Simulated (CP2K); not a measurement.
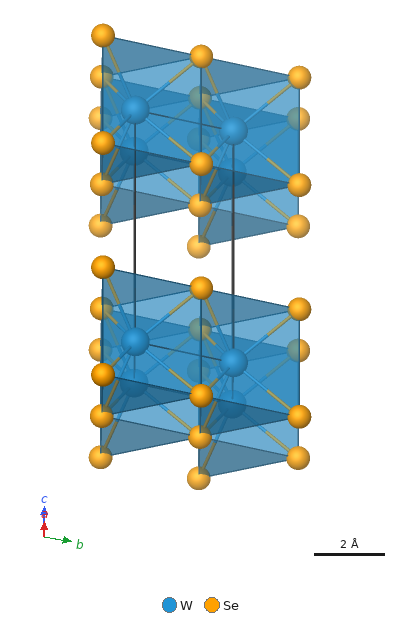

*The input geometry (polyhedral view of the cell of the calculation, seen at an oblique angle; polyhedra are completed across the faces of the cell).*

Geometry relaxation of WSe$_{2}$ (part 1 of 4)

WSe$_{2}$ (3 atoms in the cell), computed with DFT, PBE, Gaussian and plane waves, basis SZV-MOLOPT-SR-GTH, GTH potentials (CP2K 2026.2).

The structure derives from a Materials Project entry. The geometry comes from this level: r2scan-rvv10.

The program's output
```
bs_3fa

 CP2K| version string:                                       CP2K version 2026.2
 CP2K|            -lib tblite libvori libbqb
 CP2K| Input file name                                                   run.inp

 GLOBAL| Force Environment number                                              1
 GLOBAL| Cholesky decomposition library                                ScaLAPACK
 GLOBAL| Direct generalized diagonalization requested                          F
 GLOBAL| Matrix multiplication library                                 ScaLAPACK

 GENERATE|  Preliminary Number of Bonds generated:                             0
 GENERATE|  Achieved consistency in connectivity generation.

 *******************************************************************************
 *******************************************************************************
 **                                                                           **
 **     #####                         ##              ##                      **
 **    ##   ##            ##          ##              ##                      **
 **   ##     ##                       ##            ######                    **
 **   ##     ##  ##   ##  ##   #####  ##  ##   ####   ##    #####    #####    **
 **   ##     ##  ##   ##  ##  ##      ## ##   ##      ##   ##   ##  ##   ##   **
 **   ##  ## ##  ##   ##  ##  ##      ####     ###    ##   ######   ######    **
 **    ##  ###   ##   ##  ##  ##      ## ##      ##   ##   ##       ##        **
 **     #######   #####   ##   #####  ##  ##  ####    ##    #####   ##        **
 **           ##                                                    ##        **
 **                                                                           **
 **                                                ... make the atoms dance   **
 **                                                                           **
 **                      J. Chem. Phys. 152, 194103 (2020)                    **
 **                                                                           **
 *******************************************************************************

 *** available. The full set of unoccupied MOs will be used. Use           ***
 *** 'ADDED_MOS -1' to always use all available MOs and to get rid of this ***
 *** warning.                                                              ***

 TOTAL NUMBERS AND MAXIMUM NUMBERS

  Total number of            - Atomic kinds:                                   2
                             - Atoms:                                          3
                             - Shell sets:                                     3
                             - Shells:                                         8
                             - Primitive Cartesian functions:                 14
                             - Cartesian basis functions:                     19
                             - Spherical basis functions:                     18

  Maximum angular momentum of- Orbital basis functions:                        2
                             - Local part of the GTH pseudopotential:          2
                             - Non-local part of the GTH pseudopotential:      4

 SCF PARAMETERS         Density guess:                                    ATOMIC
                        --------------------------------------------------------
                        max_scf:                                              80
                        max_scf_history:                                       0
                        max_diis:                                              4
                        --------------------------------------------------------
                        eps_scf:                                        1.00E-06
                        eps_scf_history:                                0.00E+00
                        eps_diis:                                       1.00E-01
                        eps_eigval:                                     1.00E-05
                        --------------------------------------------------------
                        level_shift [a.u.]:                             0.000000
                        added MOs                                         5    0
                        --------------------------------------------------------
                        Mixing method:                            BROYDEN_MIXING
                                                charge density mixing in g-space
                        --------------------------------------------------------
                        Smear method:                                FERMI_DIRAC
                        Electronic temperature [K]:                        232.0
                        Electronic temperature [a.u.]:                  7.35E-04
                        Accuracy threshold:                             1.00E-10
                        --------------------------------------------------------
                        No outer SCF

 CELL_OPT| Pressure tolerance [bar]:                                       300.0
 CELL_OPT| Keep volume of cell:                                               NO
 CELL_OPT| Keep angles between the cell vectors:                              NO
 CELL_OPT| Keep cell symmetry:                                                NO
 CELL_OPT| Constraint:                                                      NONE

 BFGS| Use rational function optimization for step estimation:                NO
 BFGS| Use model Hessian for initial guess:                                   NO
 BFGS| Restart Hessian:                                                       NO
 BFGS| Trust radius:                                                       0.472

 -------------------------------------------------------------------------------
 ----                   SPACE GROUP SYMMETRY INFORMATION                    ----
 -------------------------------------------------------------------------------
 SPGR| SPACE GROUP NUMBER:                                                   187
 SPGR| INTERNATIONAL SYMBOL:                                               P-6m2
 SPGR| POINT GROUP SYMBOL:                                                  -6m2
 SPGR| SCHOENFLIES SYMBOL:                                                 D3h^1
 SPGR| NUMBER OF SYMMETRY OPERATIONS:                                         12
 SPGR| NUMBER OF UNIQUE ROTATIONS:                                            12
 SPGR| NUMBER OF REDUCED SYMMETRY OPERATIONS:                                 12
 SPGR| NUMBER OF PARTICLES AND SYMMETRIZED PARTICLES:                  3       3
 SPGR| NUMBER OF ATOMS AND SYMMETRIZED ATOMS:                          3       3
 SPGR| NUMBER OF SHELLS AND SYMMETRIZED SHELLS:                        0       0

 *******************************************************************************
 ***                     STARTING   CELL   OPTIMIZATION                      ***
 ***                                   BFGS                                  ***
 *******************************************************************************

 CELL| Volume [angstrom^3]:                                            67.640547
 CELL| Vector a [angstrom]:       3.297     0.000     0.000   |a| =     3.297213
 CELL| Vector b [angstrom]:      -1.649     2.855     0.000   |b| =     3.297213
 CELL| Vector c [angstrom]:       0.000     0.000     7.184   |c| =     7.184268
 CELL| Angle (b,c), alpha [degree]:                                    90.000000
 CELL| Angle (a,c), beta  [degree]:                                    90.000000
 CELL| Angle (a,b), gamma [degree]:                                   120.000000
 CELL| Numerically orthorhombic:                                              NO
 CELL| Periodicity                                                           XYZ

 Extrapolation method: initial_guess

 Number of electrons:                                                         26
 Number of occupied orbitals:                                                 13
 Number of molecular orbitals:                                                18

 Number of orbital functions:                                                 18
 Number of independent orbital functions:                                     18

 SCF WAVEFUNCTION OPTIMIZATION

  ------------------------------------------------------------------------------
     1 NoMix/Diag. 0.30E+00    0.2     1.52976138       -87.5164514040 -8.75E+01
     2 Broy./Diag. 0.30E+00    0.3     0.08144934       -87.0567969831  4.60E-01
     3 Broy./Diag. 0.30E+00    0.3     0.01210394       -86.8784642688  1.78E-01
     4 Broy./Diag. 0.30E+00    0.3     0.02752906       -87.0213179339 -1.43E-01
     5 Broy./Diag. 0.30E+00    0.3     0.00257497       -86.9986348672  2.27E-02
     6 Broy./Diag. 0.30E+00    0.3     0.00304096       -87.0123773838 -1.37E-02
     7 Broy./Diag. 0.30E+00    0.3     0.00041309       -87.0037687668  8.61E-03
     8 Broy./Diag. 0.30E+00    0.3     0.00055362       -87.0010339198  2.73E-03
     9 Broy./Diag. 0.30E+00    0.3     0.00004258       -87.0002974618  7.36E-04
    10 Broy./Diag. 0.30E+00    0.3     0.00003409       -86.9999066674  3.91E-04
    11 Broy./Diag. 0.30E+00    0.3     0.00001363       -86.9997720063  1.35E-04
    12 Broy./Diag. 0.30E+00    0.3     0.00000087       -86.9997763207 -4.31E-06

  *** SCF run converged in    12 steps ***

  Electronic density on regular grids:        -26.0000000000        0.0000000000
  Core density on regular grids:               25.9999999964       -0.0000000036
  Total charge density on r-space grids:       -0.0000000036
  Total charge density g-space grids:          -0.0000000036

  Overlap energy of the core charge distribution:               0.00000001290633
  Self energy of the core charge distribution:               -142.21510853262618
  Core Hamiltonian energy:                                     32.41013833269265
  Hartree energy:                                              34.89475659026128
  Exchange-correlation energy:                                -12.08956272397301
  Electronic entropic energy:                                  -0.00000000000000
  Fermi energy:                                                 0.28657672610516

  Total energy:                                               -86.99977632073893
  Total energy (extrapolated to T->0):                        -86.99977632073893

 ENERGY| Total FORCE_EVAL ( QS ) energy [hartree]            -86.999775251352503

 FORCES| Atomic forces [hartree/bohr]
 FORCES|   Atom     x               y               z               |f|
 FORCES|      1 -2.68728854E-09  1.47746434E-08  1.24372889E-08   1.94986605E-08
 FORCES|      2  2.68791358E-08 -2.44686294E-08  3.16216587E-02   3.16216587E-02
 FORCES|      3  2.68791425E-08 -1.97914391E-08 -3.16216711E-02   3.16216711E-02
 FORCES| Sum     5.10709897E-08 -2.94854250E-08  1.20680133E-11
 FORCES| Total atomic force                                       5.89714883E-08

 STRESS| Analytical stress tensor [bar]
 STRESS|                        x                   y                   z
 STRESS|      x        1.27616344748E+05   5.06200928672E-01  -3.11885998715E-09
 STRESS|      y        5.06200928672E-01   1.27615025237E+05  -1.14808011023E-02
 STRESS|      z       -3.11885998715E-09  -1.14808011023E-02   1.40067057090E+05
 STRESS| 1/3 Trace                                             1.31766142358E+05
 STRESS| Determinant                                           2.28109890364E+15

 STRESS| Eigenvectors and eigenvalues of the analytical stress tensor [bar]
 STRESS|                        1                   2                   3
 STRESS| Eigenvalues   1.27614853418E+05   1.27616516567E+05   1.40067057090E+05
 STRESS|      x          -0.321418104562      0.946937380221     -0.000000000038
 STRESS|      y           0.946937380221      0.321418104562     -0.000000922002
 STRESS|      z           0.000000873066      0.000000296384      1.000000000000

 SPGR STRESS| Symmetrized stress tensor [GPa]
 SPGR STRESS|                        x                   y                   z
 SPGR STRESS|      x        1.27615684983E+01   2.23458282289E-08   1.80806084482E-23
 SPGR STRESS|      y        2.23458282289E-08   1.27615685002E+01   1.58440688379E-23
 SPGR STRESS|      z        1.80806084482E-23   1.58440688379E-23   1.40067057090E+01
 SPGR STRESS| 1/3 Trace                                             1.31766142358E+01
 SPGR STRESS| Determinant                                           2.28109890373E+03

 SPGR STRESS| Eigenvectors and eigenvalues of the symmetrized stress tensor [GPa]
 SPGR STRESS|                        1                   2                   3
 SPGR STRESS| Eigenvalues   1.27615684769E+01   1.27615685216E+01   1.40067057090E+01
 SPGR STRESS|      x           0.722171033753      0.691714535057      0.000000000000
 SPGR STRESS|      y          -0.691714535057      0.722171033753      0.000000000000
 SPGR STRESS|      z          -0.000000000000     -0.000000000000      1.000000000000

 OPT| **************************************************************************
 OPT| Step number                                                              0
 OPT| Optimization method                                                   BFGS
 OPT| Total energy [hartree]                                      -86.9997752514
 OPT| Internal pressure [bar]                                  131766.1423583427
 OPT| Used time [s]                                                        3.730
 OPT| **************************************************************************
 OPT| Estimated peak process memory [MiB]                                    205

 --------------------------
 OPTIMIZATION STEP:      1
 --------------------------

 CELL| Volume [angstrom^3]:                                            68.528494
 CELL| Vector a [angstrom]:       3.314     0.000     0.000   |a| =     3.314028
 CELL| Vector b [angstrom]:      -1.649     2.875     0.000   |b| =     3.314042
 CELL| Vector c [angstrom]:       0.000     0.000     7.193   |c| =     7.192738
 CELL| Angle (b,c), alpha [degree]:                                    90.000000
 CELL| Angle (a,c), beta  [degree]:                                    90.000000
 CELL| Angle (a,b), gamma [degree]:                                   119.832154
 CELL| Numerically orthorhombic:                                              NO
 CELL| Periodicity                                                           XYZ

 Extrapolation method: initial_guess

 Number of electrons:                                                         26
 Number of occupied orbitals:                                                 13
 Number of molecular orbitals:                                                18

 Number of orbital functions:                                                 18
 Number of independent orbital functions:                                     18

 SCF WAVEFUNCTION OPTIMIZATION

  ------------------------------------------------------------------------------
     1 Broy./Diag. 0.30E+00    0.2     1.52457030       -87.4703393966 -8.75E+01
     2 Broy./Diag. 0.30E+00    0.3     0.09052540       -87.0915154612  3.79E-01
     3 Broy./Diag. 0.30E+00    0.3     0.01057637       -86.8792906253  2.12E-01
     4 Broy./Diag. 0.30E+00    0.3     0.02803709       -87.0254567375 -1.46E-01
     5 Broy./Diag. 0.30E+00    0.3     0.00297099       -87.0008167347  2.46E-02
     6 Broy./Diag. 0.30E+00    0.3     0.00319429       -87.0167124426 -1.59E-02
     7 Broy./Diag. 0.30E+00    0.3     0.00043357       -87.0074394053  9.27E-03
     8 Broy./Diag. 0.30E+00    0.3     0.00052450       -87.0049900949  2.45E-03
     9 Broy./Diag. 0.30E+00    0.3     0.00003783       -87.0043177348  6.72E-04
    10 Broy./Diag. 0.30E+00    0.3     0.00003572       -87.0039297261  3.88E-04
    11 Broy./Diag. 0.30E+00    0.3     0.00001760       -87.0037519978  1.78E-04
    12 Broy./Diag. 0.30E+00    0.3     0.00000095       -87.0037572911 -5.29E-06

  *** SCF run converged in    12 steps ***

  Electronic density on regular grids:        -25.9999999995        0.0000000005
  Core density on regular grids:               25.9999999965       -0.0000000035
  Total charge density on r-space grids:       -0.0000000030
  Total charge density g-space grids:          -0.0000000030

  Overlap energy of the core charge distribution:               0.00000000901646
  Self energy of the core charge distribution:               -142.21510853262618
  Core Hamiltonian energy:                                     32.32710694228965
  Hartree energy:                                              34.94793107739342
  Exchange-correlation energy:                                -12.06368678715947
  Electronic entropic energy:                                  -0.00000000000000
  Fermi energy:                                                 0.28715679098996

  Total energy:                                               -87.00375729108613
  Total energy (extrapolated to T->0):                        -87.00375729108613

 ENERGY| Total FORCE_EVAL ( QS ) energy [hartree]            -87.003752992825341
```

Time and hardware: the PBE relaxation behind this (3 atoms in its input) took 98 s (wall time) on 2 threads of Arm Neoverse V1. The command was `cp2k.psmp -i run.inp`. The host was shared, so the time is rough.
